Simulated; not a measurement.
System: Cu$_{3}$Sn.

The calculation's input:

```
crystal:
  lattice:
    - [0.0, 3.0260442024, 3.0260442024]
    - [3.0260442024, 0.0, 3.0260442024]
    - [3.0260442024, 3.0260442024, 0.0]
  atoms:
    - { symbol: Cu, position: [0.5148708998, 0.4851291002, 0.4851291002] }
    - { symbol: Cu, position: [0.75, 0.75, 0.75] }
    - { symbol: Cu, position: [0.25, 0.25, 0.25] }
    - { symbol: Sn, position: [0.0, 0.0, 0.0] }
basis:
  ecutwfc: 420
kpoints:
  mp_grid: { grid: [14, 14, 14] }
hamiltonian:
  xc: pbesol
scf:
  occupations: { method: gaussian, width: 0.15 }
output:
  forces: true
  stress: true
  eigenvalues: true
  write_density: true
  write_potential: true
  elf: true
  volumetric_format: npy
```

Run with:

```sh
dft run input.yaml --threads 1 --pin off --max-ram 2560MiB --backend cpu --events-out ev --progress --plain --runs-dir out
```

Below, planes, directions and counts refer to the conventional cell (a = 4.28 Å, b = 4.28 Å, c = 6.05 Å, α = 90.00°, β = 90.00°, γ = 90.00°).

Space group I4mm; a structure from a database of computed crystals, not necessarily the ambient phase; changed on purpose from its base cell (atom 1 (Cu) moved -0.090 A along Cartesian [1 0 0]); computed without spin polarisation.

Method: DFT PBEsol, scalar-relativistic, plane waves, PAW.

### What can the converged valence pseudo-density and electron localisation function tell about the bonding?

Cu–Cu (2.57 Å): ρ at the midpoint is about 0.26 e/Å³; the ELF is about 0.25 at the midpoint; no shared electron pair shows on this line.
Cu–Sn (2.62 Å): the density is about 0.32 e/Å³ at the midpoint; the ELF is about 0.35 at the midpoint.
Cu–Cu (2.67 Å): ρ at the midpoint is about 0.22 e/Å³; the ELF is about 0.25 at the midpoint; no localised pair shows between them.

### Metal or insulator at this level of theory?

It has no gap at the Fermi level at this level of theory.

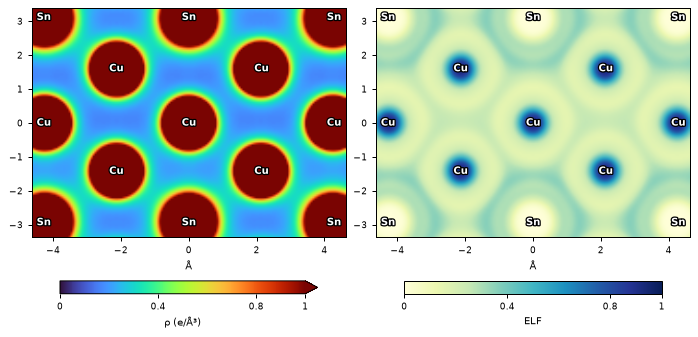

Computed valence pseudo-density and electron localisation function on the (100) plane of the conventional cell, in this order. 

In a PAW calculation such maps are meaningful between the atoms, not at the nuclei.

Cost: the PBEsol single point behind this (4 atoms in its input) took 30 s of wall time on one thread of Intel Xeon 6975P-C (Granite Rapids), with a peak memory of 0.69 GiB. The host was shared, and the program was a development build.
